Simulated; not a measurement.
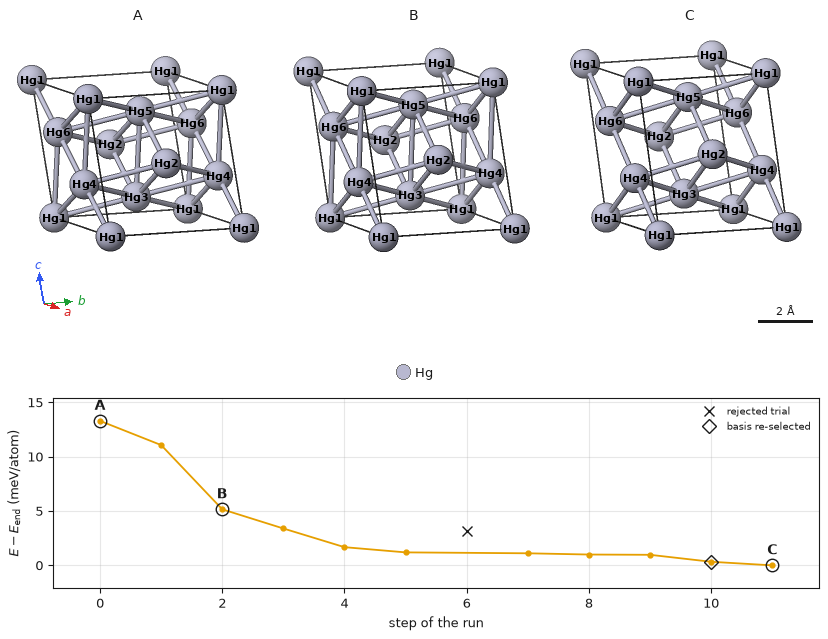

Frames of a relaxation of solid Hg (set up in C2/m), marked on the history of the run. Style: ball-and-stick. Shown: the cell of the calculation, slightly off an axis.

The calculation used DFT PBEsol, scalar-relativistic, plane waves, PAW.

Input
```yaml
crystal:
  lattice:
    - [5.2237571558, 0.0, 0.1386105097]
    - [0.0, 5.4916984002, 0.0]
    - [-2.2060769325, 0.0, 4.891357884]
  atoms:
    - { symbol: Hg, position: [0.0, 0.0, 0.0] }
    - { symbol: Hg, position: [0.0, 0.5, 0.5] }
    - { symbol: Hg, position: [0.3333016353, 0.5000002335, 0.166687481] }
    - { symbol: Hg, position: [0.6666983647, 1.0000002335, 0.333312519] }
    - { symbol: Hg, position: [0.6666983647, 0.4999997665, 0.833312519] }
    - { symbol: Hg, position: [0.3333016353, -2.335e-07, 0.666687481] }
basis:
  ecutwfc: 420
kpoints:
  mp_grid: { grid: [8, 8, 8] }
hamiltonian:
  xc: pbesol
scf:
  occupations: { method: gaussian, width: 0.1 }
output:
  forces: true
  stress: true
  eigenvalues: true
relax:
  adjacent_minimum: "off"
  f_tol: 0.005
  max_steps: 80
  cell: { stress_tol: 0.05 }
```

Launched with:
```bash
dft run input.yaml --threads 1 --pin off --max-ram 2560MiB --backend cpu --events-out ev --progress --plain --runs-dir out
```

Question: What happens along the run?

Answer: The run was cut off at its time limit before the program reported convergence, but its last step already meets the force threshold: the largest component is under 0.0001 eV/Å against 0.005 eV/Å. The pressure is within 0.04 GPa of its target. The energy falls by 13.3 meV per atom in 9 accepted moves (11 points after the start). The largest force component goes from 0.0012 to under 0.0001 eV/Å. Pressure: 0.04 GPa at the start and 0.04 GPa at the end. The line search rejected the trial step at point 6 of the run, counted from 0. At 1 point the geometry stayed and the basis and grid were re-selected for the new cell (energy shift of 0.6 meV per atom at most each time). No atom moves by more than 0.005 Å relative to the cell. The volume changes by +1.8 %, with a 5.226 → 4.958 Å (−5.1 %), b 5.492 → 5.225 Å (−4.9 %), c 5.366 → 5.910 Å (+10.1 %), β 112.8° → 109.2°. Some distances before and after: Hg1–Hg4 3.318 → 3.737 Å, Hg1–Hg3 3.189 → 3.075 Å, Hg1–Hg4 (another image) 2.940 → 2.959 Å. The space group stays C2/m (No. 12). The run took 19 min on 1 thread of Arm Neoverse V1, with other jobs on the host, peak memory 1.2 GiB. Energy changes below include the shifts from bases selected anew. From step 0 to 2: volume −1.2 %, energy −8.1 meV per atom. From step 2 to 11: volume +3.1 %, energy −5.2 meV per atom.
